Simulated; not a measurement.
A series of calculations on B2W

## 1. Relaxation

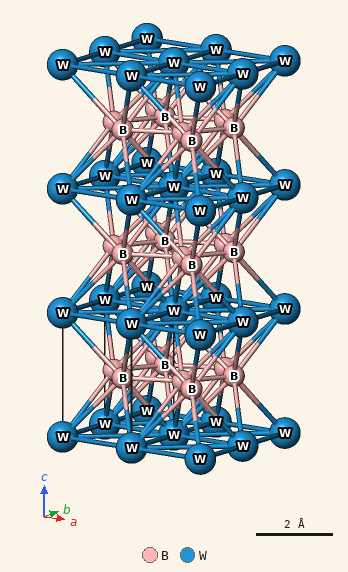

A crystal of B2W (set up in P6/mmm), before the relaxation. A ball-and-stick model of the cell of the calculation, repeated 2 × 2 × 3 with one cell outlined, seen slightly off an axis.

Case: volume × 0.97, shape and atoms relaxed.

Theory: DFT r2SCAN, scalar-relativistic, plane waves, PAW.

Input file:
```yaml
crystal:
  lattice:
    - [2.9759867653, 0.0, 0.0]
    - [-1.4879933827, 2.5772801401, 0.0]
    - [0.0, 0.0, 3.317524532]
  atoms:
    - { symbol: B, position: [0.3333333333, 0.6666666667, 0.5] }
    - { symbol: B, position: [0.6666666667, 0.3333333333, 0.5] }
    - { symbol: W, position: [0.0, 0.0, 0.0] }
basis:
  ecutwfc: 500
kpoints:
  mp_grid: { grid: [18, 18, 12] }
hamiltonian:
  xc: r2scan
scf:
  occupations: { method: gaussian, width: 0.1 }
output:
  forces: true
  stress: true
  eigenvalues: true
relax:
  adjacent_minimum: "off"
  f_tol: 0.01
  max_steps: 30
  cell: { stress_tol: 0.1, fix: [volume] }
```

Command:
```bash
dft run input.yaml --threads 1 --pin off --max-ram 2560MiB --backend cpu --events-out ev --progress --plain --runs-dir out
```

Where does the relaxation end?

The energy falls by 0.2 meV per atom in 2 accepted moves (3 points after the start). All forces vanish by symmetry, so only the cell relaxes. Pressure: 10.99 GPa at the start and 10.79 GPa at the end. At 1 point the geometry stayed and the basis and grid were re-selected for the new cell (energy shift of less than 0.05 meV per atom at most each time). No atom moves by more than 0.005 Å relative to the cell. The drawn cell changes at constant volume: a = b 2.976 → 2.983 Å (+0.2 %), c 3.318 → 3.303 Å (−0.5 %). Some distances before and after: W3–W3 2.976 → 2.983 Å. The space group stays P6/mmm (No. 191). The run took 110 s on 1 thread of Intel(R) Xeon(R) Processor @ 2.50GHz (Skylake/Cascade Lake) (shared host), peak memory 0.5 GiB.

## 2. Relaxation

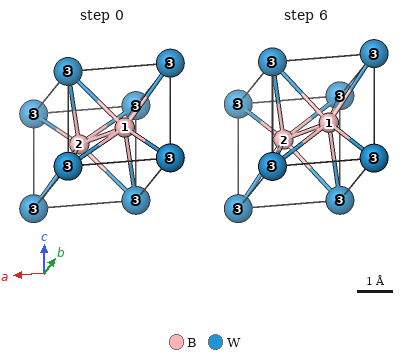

The structure of a crystal of B₂W (set up in P6/mmm) (coarse preliminary run) before (left) and after (right) a relaxation, at one scale.

Style: ball-and-stick. Shown: the cell of the calculation, from a free direction.

Method: DFT r2SCAN, scalar-relativistic, plane waves, PAW. Set-up: plane-wave cutoff 500 eV; k-point mesh 6 × 6 × 6; occupations gaussian; smearing width 0.1 eV; no spin polarisation; cell and atoms relaxed; force threshold 0.05 eV/Å; at most 80 steps.

Describe what moved and what it gained.

Answer. The energy falls by 91.7 meV per atom in 5 accepted moves (6 points after the start). All forces vanish by symmetry, so only the cell relaxes. The pressure goes from 32.85 to 0.06 GPa. The SCF was repeated once at an unchanged geometry on a basis and grid sized afresh for the cell, which shifted the energy by 0.6 meV per atom at most. The atoms keep their places relative to the cell (all moves are under 0.005 Å). Cell: a = b 3.020 → 3.002 Å (−0.6 %), c 3.050 → 3.365 Å (+10.3 %). Volume +9.0 %. Near-neighbour distances that change, for instance: W3–W3 3.050 → 3.365 Å, B1–W3 2.316 → 2.416 Å, W3–W3 (another image) 3.020 → 3.002 Å, B1–B2 1.744 → 1.733 Å. The space group stays P6/mmm (No. 191).

## 3. A change

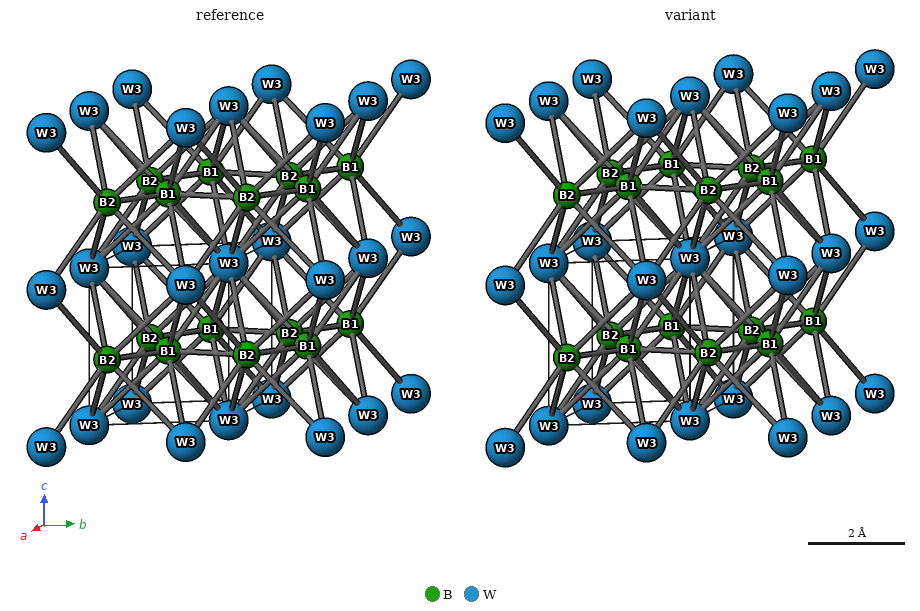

Left: a crystal of B2W (set up in P6/mmm). Right: the same structure after one change, at the same scale. A ball-and-stick model of the cell of the calculation, repeated 2 × 2 × 2 with one cell outlined, seen slightly off an axis.

The calculation used an electronic-structure code, DFT r2SCAN, scalar-relativistic, plane waves, PAW. Settings: plane-wave cutoff 500 eV; k-point mesh 18 × 18 × 12; occupations gaussian; smearing width 0.1 eV; no spin polarisation.

**What was changed?**

The volume is changed by +6.0 %. The cell's shape and the atoms are relaxed at that volume.

**What does the change do?**

The energy rises by 29.3 meV per atom. The pressure goes from 0.0 to −16.9 GPa. The drawn cell changes as follows: a = b 3.006 → 3.047 Å (+1.3 %), c 3.351 → 3.459 Å (+3.2 %); the volume changes by +6.0 %. The atoms keep their places relative to the cell (all moves are under 0.005 Å). Near-neighbour distances before and after: B–W 2.413 → 2.467 Å, B–B 1.736 → 1.759 Å. The space group stays P6/mmm (No. 191).
